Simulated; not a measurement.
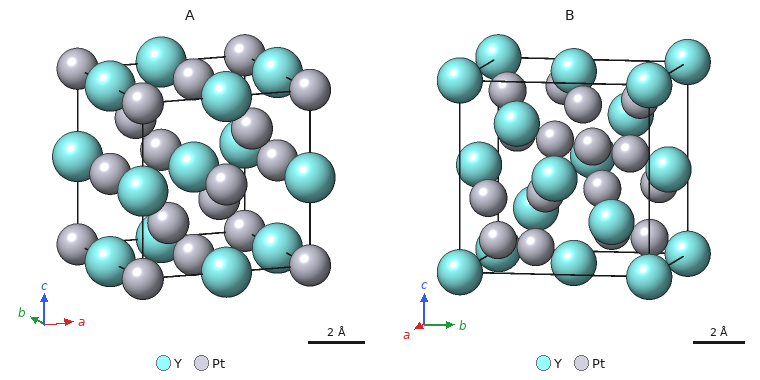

Two structures of YPt₂, each relaxed to rest (conventional cells in solid outline, small ones repeated, not to one scale). Method: DFT PBE, scalar-relativistic, plane waves, PAW, without spin polarisation.

What structure does each panel show?

Answer. A: 12 atoms a cell on a face-centred cubic lattice, F-43m. B: cubic Laves phase (C15, MgCu₂ type), Fd-3m.

What is the energy order of the two?

Answer. B is lower, by 327 meV/atom at this level of theory (energies at zero smearing). Volumes: A 22.5, B 19.0 Å³/atom.

One or both may be structure types tried for this composition rather than known phases.

Of two timed runs behind this (PBE cell relaxation), the shorter needed 62 s of wall time and the longer 1.8 min, on one thread of Intel Xeon Platinum 8175M (Skylake/Cascade Lake) or Intel Xeon Platinum 8259CL (Skylake/Cascade Lake). Shared hosts; development build.
